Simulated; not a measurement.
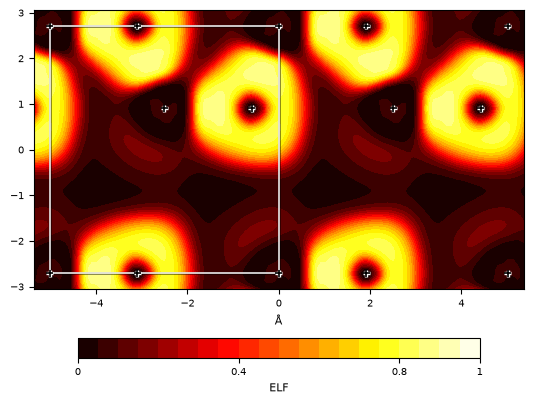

The electron localisation function on a plane through atoms (crosses mark nuclei in the plane).

These are results of DFT PBE, scalar-relativistic, plane waves, PAW, not measurements.

Candidates:
A. Al18SeN17 (cell with a defect), a = 7.39 Å, b = 7.39 Å, c = 7.39 Å, α = 78.93°, β = 78.93°, γ = 78.93°. Spin-polarised.
B. LiZn17O18 (cell charge −1, with a compensating background) (cell with a defect), a = 7.76 Å, b = 7.76 Å, c = 7.76 Å, α = 78.63°, β = 78.63°, γ = 78.63°. 
C. AlN, a = 3.13 Å, b = 3.13 Å, c = 5.02 Å, α = 90.00°, β = 90.00°, γ = 120.00°. Space group P6₃mc; a structure from a database of computed crystals, not necessarily the ambient phase.

> Which system is this?

Candidate C: AlN on the (110) plane of the conventional cell, which holds Al and N. Al–N (1.90 Å): the ELF peaks at about 0.90 between the atoms, as expected for a shared but strongly polarised pair.

Wall-clock times: PBE cell relaxation (4 atoms), 1.6 s; PBE relaxation (2 runs, 36 atoms), 21 to 38 s each. They ran on 8 threads of Arm Neoverse V1 or Arm Neoverse V2. This isn't a like-for-like benchmark. The hosts were shared, so the times are rough. The program was a development build.
